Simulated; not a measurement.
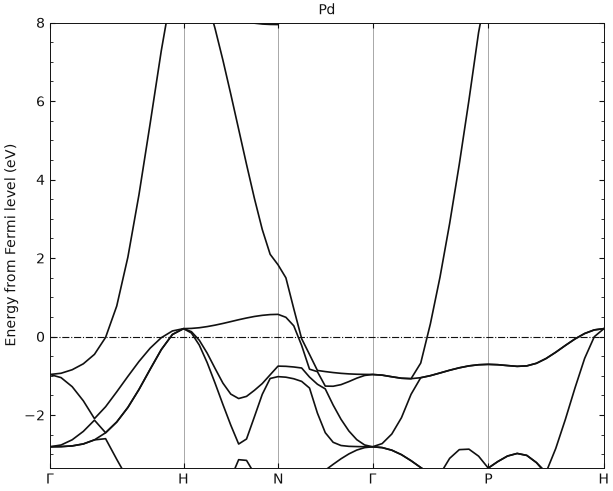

Band structure of bcc Pd, space group Im-3m (No. 229), 1 atom in the primitive cell (cubic a = 3.145 Å). Method: r2SCAN, all-electron LAPW, no spin polarisation, no spin-orbit coupling, 12×12×12 k mesh, Fermi-Dirac smearing of 0.05 eV. Energies are counted from the Fermi level.

A metal: 4 bands cross the Fermi level along this path. Bands cross the Fermi level on every line of the path.

The cell is at −6 GPa in this functional. This isn't the form of Pd at room conditions, which is fcc. Bands are joined in order of energy, so crossings between the computed points show as kinks or gaps.

Timing: the r2SCAN band structure behind this took 11 s of wall time on one thread of Arm Neoverse V1, with a peak memory of 0.31 GiB. The host was shared with other jobs. The program was a development build.
